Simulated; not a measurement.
A series of calculations on SnSe$_{2}$

Part 1: Relaxation

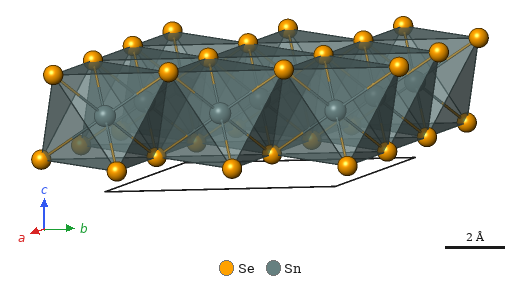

This is the input geometry for a relaxation of a slab of composition SnSe2. Style: polyhedral. Shown: the 2 × 2 repeat of the cell, outlined in the plane, without the vacuum, slightly off an axis.

Case: biaxial strain +0.040, atoms relaxed.

Method: DFT PBE+D3(BJ), scalar-relativistic, plane waves, PAW.

Input
```yaml
crystal:
  lattice:
    - [3.9776662351, 0.0, 0.0]
    - [-1.9888331176, 3.4447600074, 0.0]
    - [0.0, 0.0, 32.3760079985]
  atoms:
    - { symbol: Se, position: [0.6666666667, 0.3333333333, 0.4505636622] }
    - { symbol: Sn, position: [0.0, 0.0, 0.5] }
    - { symbol: Se, position: [0.3333333333, 0.6666666667, 0.5494363378] }
  periodic: [true, true, false]
basis:
  ecutwfc: 420
kpoints:
  mp_grid: { grid: [12, 12, 1] }
  band_path:
    path:
      - [0, 0, 0]
      - [0.5, 0, 0]
      - [0.3333333333333, 0.3333333333333, 0]
      - [0, 0, 0]
    npoints: 8
hamiltonian:
  xc: pbe
  dispersion: d3bj
scf:
  occupations: { method: gaussian, width: 0.02 }
output:
  forces: true
  stress: true
  eigenvalues: true
  write_density: true
  write_potential: true
  elf: true
  volumetric_format: npy
relax:
  adjacent_minimum: "off"
  f_tol: 0.01
  max_steps: 40
```

Run as
```bash
dft run input.yaml --threads 2 --pin off --max-ram 5120MiB --backend cpu --events-out ev --progress --plain --runs-dir out
```

Question: Where does the relaxation end?

Answer: The largest moves, 0.050 Å, are those of Se1 and Se3. Se1 goes along the normal (+c). Sn stays in place. The lattice vectors keep their values. Among the contacts that change: Se1–Sn2 2.799 → 2.771 Å. The energy falls by 20.1 meV per cell of the calculation in 2 accepted moves (3 points after the start). Largest force component: 0.4 eV/Å at the start, 0.0015 eV/Å at the end. The line search rejected the trial step at point 1 of the run, counted from 0. The run took 35 s on 2 threads of Arm Neoverse V1, on a shared host, peak memory 0.73 GiB.

The end point in the same view:

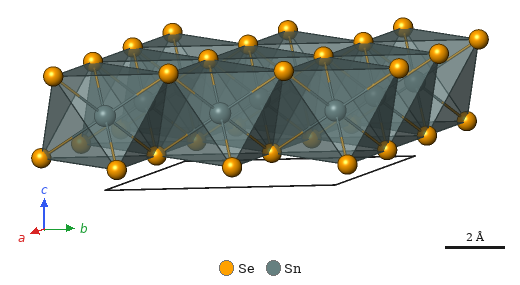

Part 2: Relaxation

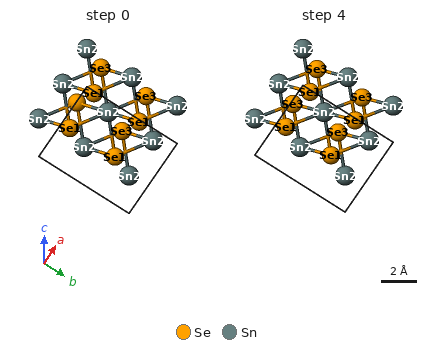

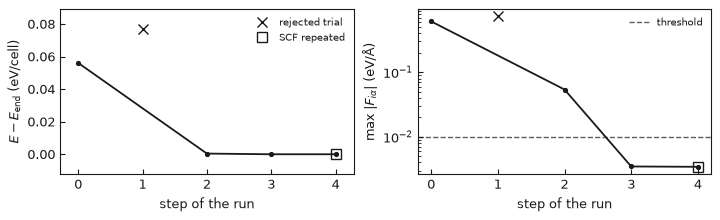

First and last geometry of a relaxation of a slab of composition SnSe₂, with the history of the run. The picture is a ball-and-stick view of the 2 × 2 repeat of the cell, outlined in the plane, without the vacuum, seen from a free direction.

Case: biaxial strain +0.070, atoms relaxed.

Level of theory: DFT PBE+D3(BJ), scalar-relativistic, plane waves, PAW. Set-up: plane-wave cutoff 420 eV; k-point mesh 12 × 12 × 1; occupations gaussian; smearing width 0.02 eV; no spin polarisation; atoms relaxed in a fixed cell; force threshold 0.01 eV/Å; at most 40 steps.

Did the run converge, and what did it change?

Answer. It converged. The energy falls by 56.1 meV per cell of the calculation in 2 accepted moves (4 points after the start). Largest force component: 0.61 eV/Å at the start, 0.0034 eV/Å at the end. The line search rejected the trial step at point 1 of the run, counted from 0. 1 step only repeated the SCF at the same geometry. The largest moves, 0.091 Å, are those of Se1 and Se3. Se1 goes along the normal (+c). Sn stays in place. The cell doesn't change. Near-neighbour distances that change, for instance: Se1–Sn2 2.854 → 2.804 Å. Bond angles that change, for instance: Se1–Sn2–Se1 91.6° → 93.7°, Se1–Sn2–Se3 88.4° → 86.3°, Sn2–Se1–Sn2 91.6° → 93.7°.

```
step  E − E(0), meV/atom  largest force component, eV/Å                         note
   0                0.00                         0.6141                             
   1                6.98                         0.7367                     rejected
   2              -18.56                         0.0540                             
   3              -18.70                         0.0035                             
   4              -18.70                         0.0034  same geometry, SCF repeated
```

Part 3: A change

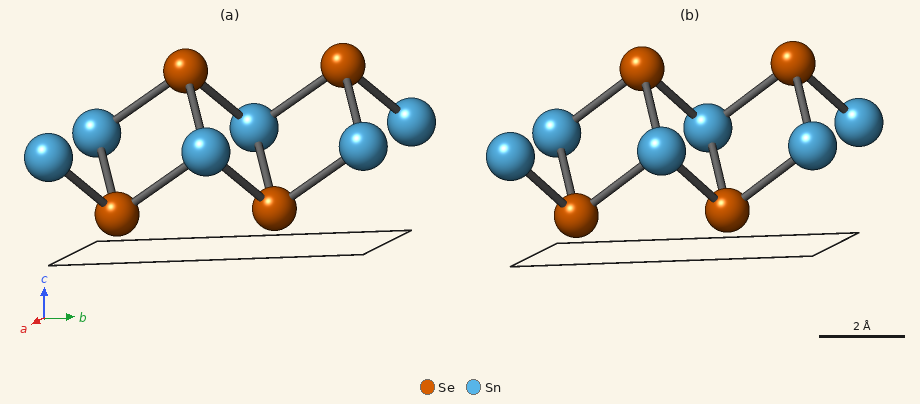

Left: a slab of composition SnSe2 (cut from the P-3m1 phase). Right: the same structure after one change, at the same scale. A ball-and-stick model of the 1 × 2 repeat of the cell, outlined in the plane, without the vacuum, seen slightly off an axis.

Theory: DFT PBE+D3(BJ), scalar-relativistic, plane waves, PAW. Set-up: plane-wave cutoff 420 eV; k-point mesh 12 × 12 × 1; occupations gaussian; smearing width 0.02 eV; no spin polarisation.

> What was changed?

The sheet is strained in its plane (biaxially) by −4.0 %. The atoms are relaxed.

> What does the change do?

In the plane the drawn cell goes a 3.825 → 3.672 Å (−4.0 %), b 7.649 → 7.343 Å (−4.0 %). The largest moves relative to the cell and the layer's centre, 0.048 Å, are those of Se atoms. Sn stays in place. Some distances before and after: Se–Sn 2.727 → 2.686 Å. The space group stays P-3m1 (No. 164). It costs 36.6 meV per atom.

Part 4: Series

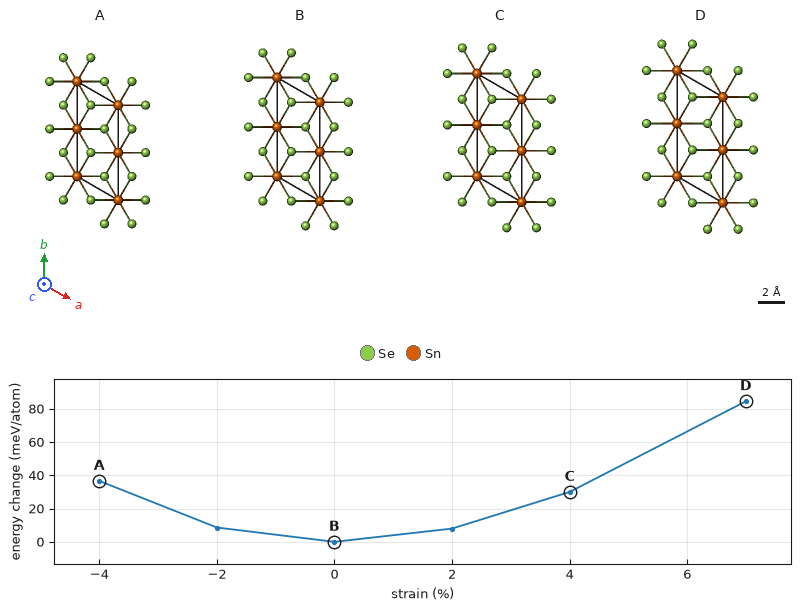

Members of a series of calculations on a slab of composition SnSe2 (cut from the P-3m1 phase), marked on the first curve. Style: ball-and-stick. Shown: the 1 × 2 repeat of the cell, outlined in the plane, without the vacuum, along the c axis.

All numbers below come from an electronic-structure code, DFT PBE+D3(BJ), scalar-relativistic, plane waves, PAW. (plane-wave cutoff 420 eV; k-point mesh 12 × 12 × 1; occupations gaussian; smearing width 0.02 eV; no spin polarisation)

Which kind of strain is it, and how does the structure respond?

A sheet under strain in its plane, biaxially. A (strain −4.0 %): energy change 36.6 meV/atom. B (strain 0.0 %): energy change 0.0 meV/atom. C (strain 4.0 %): energy change 30.0 meV/atom. D (strain 7.0 %): energy change 84.5 meV/atom. The rest compares A with D. In the plane the drawn cell goes a 3.672 → 4.092 Å (+11.5 %), b 7.343 → 8.185 Å (+11.5 %). Among the bonded contacts that change: Se–Sn 2.686 → 2.804 Å.
